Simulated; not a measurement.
System: W.

```xyz
4
Lattice="2.8758 0.0000 0.0000 0.0000 4.4914 0.0000 0.0000 0.0000 5.0396" Properties=species:S:1:pos:R:3 pbc="T T T"
W     0.0000    2.2457    2.5198
W     1.4379    0.0000    2.5198
W     1.4379    2.2457    0.0000
W     0.0000    0.0000    0.0000
```

Space group Fmmm (the symbol depends on the tolerance); a cell that goes back to a database of computed crystals (as listed there, or changed since), not necessarily the ambient phase.

Computed with DFT r2SCAN, plane waves, PAW.

Q: What will maps of the valence pseudo-density show?

A: W–W (2.67 Å): the density is about 0.48 e/Å³ at the midpoint.
W–W (2.88 Å): ρ at the midpoint is about 0.35 e/Å³.

Q: Does the calculation make it a metal, or give it a gap?

A: It is gapless in this calculation (a metal or semimetal).

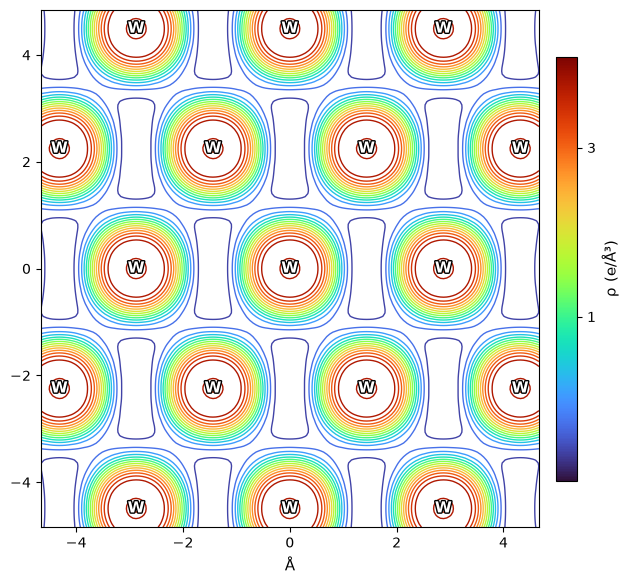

Computed valence pseudo-density on the (001) plane of the conventional cell. 

The run behind this (4 atoms in its input) took 2.5 min of wall time on one thread of Arm Neoverse V1. The host was shared, and the program was a development build.
